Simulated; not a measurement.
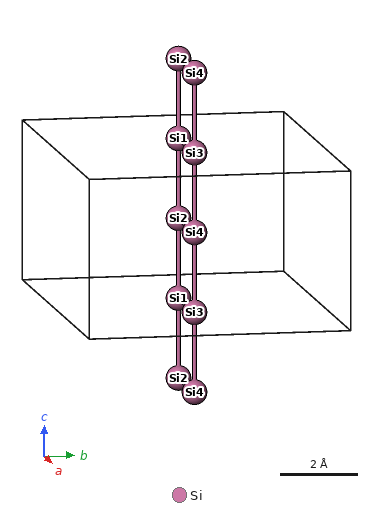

A wire of composition Si, before the relaxation. The picture is a ball-and-stick view of the cell of the calculation, with the vacuum cut short, seen slightly off an axis.

Case: ladder chain of atoms.

All numbers below come from DFT PBE, scalar-relativistic, plane waves, PAW.

Input file:
```yaml
crystal:
  lattice:
    - [11.2, 0.0, 0.0]
    - [0.0, 9.3, 0.0]
    - [0.0, 0.0, 4.2631910362]
  atoms:
    - { symbol: Si, position: [0.4000814601, 0.5, 0.0], spin: 0.5 }
    - { symbol: Si, position: [0.4000814601, 0.5, 0.5], spin: 0.5 }
    - { symbol: Si, position: [0.5999185399, 0.5, 0.0], spin: 0.5 }
    - { symbol: Si, position: [0.5999185399, 0.5, 0.5], spin: 0.5 }
basis:
  ecutwfc: 420
kpoints:
  mp_grid: { grid: [1, 1, 15] }
hamiltonian:
  xc: pbe
scf:
  occupations: { method: gaussian, width: 0.05 }
output:
  forces: true
  stress: true
  eigenvalues: true
  populations: true
  write_density: true
  write_potential: true
  elf: true
  volumetric_format: npy
magnetization:
  spin_polarized: true
relax:
  adjacent_minimum: "off"
  f_tol: 0.01
  max_steps: 45
  cell: { fix: [a, b, alpha, beta, gamma], stress_tol: 0.03 }
```

Command:
```bash
dft run input.yaml --threads 2 --pin off --max-ram 5120MiB --backend cpu --events-out ev --progress --plain --runs-dir out
```

> What does the optimiser find from here?

The largest moves relative to the structure's centre, 0.052 Å, are those of Si1, Si2, Si3 and Si4. Along the periodic axis the drawn cell goes c 4.263 → 4.626 Å (+8.5 %). Some distances before and after: Si1–Si2 2.132 → 2.313 Å, Si1–Si3 2.238 → 2.342 Å. The energy falls by 0.659 eV per cell of the calculation in 6 accepted moves (8 points after the start). The largest force component goes from 0.82 to 0.0089 eV/Å. The line search rejected the trial step at point 5 of the run, counted from 0. The SCF was repeated once at an unchanged geometry on a basis and grid sized afresh for the cell, which shifted the energy by 3.1 meV per cell of the calculation at most. The program noted that the starting moments weren't kept. The run may lie on a higher electronic state than the lowest, so the end point isn't shown to be the ground-state structure. The run took 4.2 min on 2 threads of Intel(R) Xeon(R) Processor @ 2.50GHz (Skylake/Cascade Lake), with other jobs on the host, peak memory 0.68 GiB.

The end point in the same view:

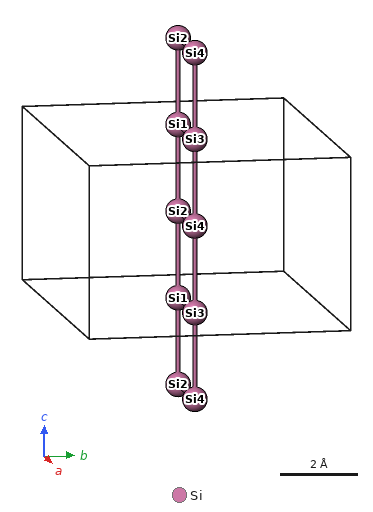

Limits of the set-up: the k-point mesh may be coarse for a cell with partly filled bands.
